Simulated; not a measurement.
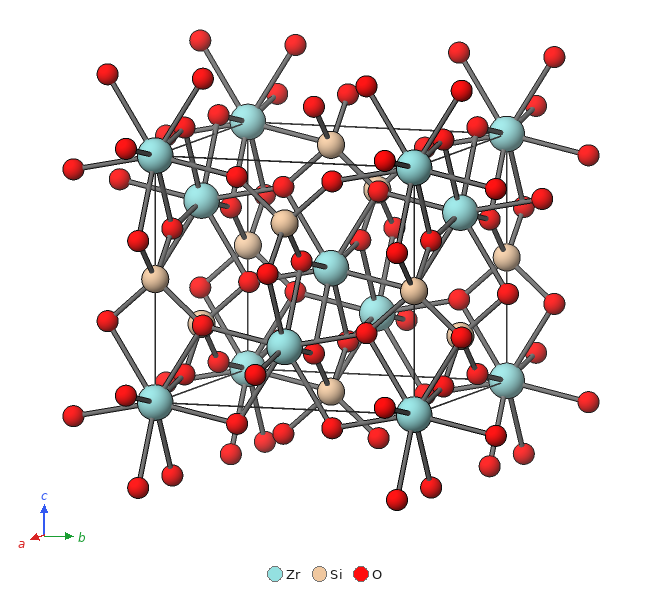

Structure drawing (ball-and-stick), viewed slightly off an axis. One conventional unit cell is framed, with atoms on its boundary repeated. A few atoms beyond the faces are included.

Describe the arrangement of the atoms.

The solid is ZrSiO$_{4}$. Space group: I4_1/amd (No. 141). Lattice: body-centred tetragonal. One cell contains 4 Zr, 4 Si, 16 O, 24 atoms in all. Each Zr has eight O. The neighbours of Si are four O in a distorted tetrahedral arrangement. O is surrounded by two Zr and one Si. Some metal-metal contacts may not be counted. The bonds build a three-dimensional framework.

The structure was taken from a structure listed in the Materials Project. Earlier steps of the study may have refined or changed the cell and positions. It was run through an electronic-structure code as a DFT input.

At this level of theory the cell isn't at rest (compressed, at 5 GPa), so its distances can differ from those at equilibrium, the more so the softer the solid.

The PBE single point behind this (12 atoms in its input) took 5.3 s of wall time on one thread of Arm Neoverse V1, with a peak memory of 0.41 GiB. The host was shared with other jobs. The program was a development build.
